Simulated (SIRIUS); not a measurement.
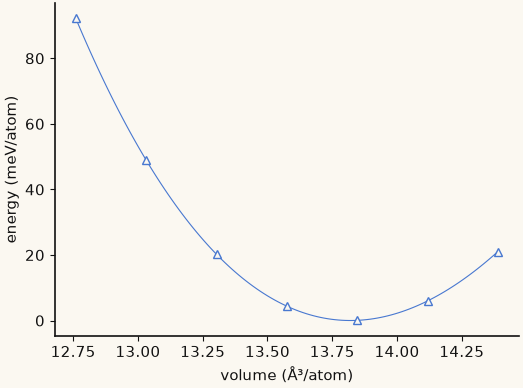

The picture above shows the energy against volume.

Calculation (SIRIUS 7.12.0): plane-wave DFT, no spin polarisation; energies at scaled volumes of the given cell, shape and fractions fixed, counted from the fit's minimum, third-order Birch-Murnaghan fit. Level: PBE.

Q: For which of these solids was it computed?
A. Ru, P6_3/mmc (No. 194)
B. Nb, Im-3m (No. 229)
C. HfN, Fm-3m (No. 225)

A: A, Ru: energy from 0.05 meV/atom to 92.17 meV/atom, V0 13.82 Å³/atom, B0 311 GPa. The others give: HfN, energy from 0.06 meV/atom to 73.28 meV/atom, V0 11.74 Å³/atom, B0 265 GPa; Nb, energy from 0.12 meV/atom to 52.19 meV/atom, V0 18.12 Å³/atom, B0 171 GPa.

For Ru, limits of the calculation: coarse k mesh; the atomic fractions, and in a volume scan the shape, are frozen while scaling, which makes layered, chain and framework solids too stiff.

Cost: 3 timed runs behind this needed 47 to 83 s of wall time each, on one thread of Intel Xeon 6975P-C (Granite Rapids) or Intel Xeon Platinum 8488C (Sapphire Rapids). The hosts were shared with other jobs, which can slow a run.
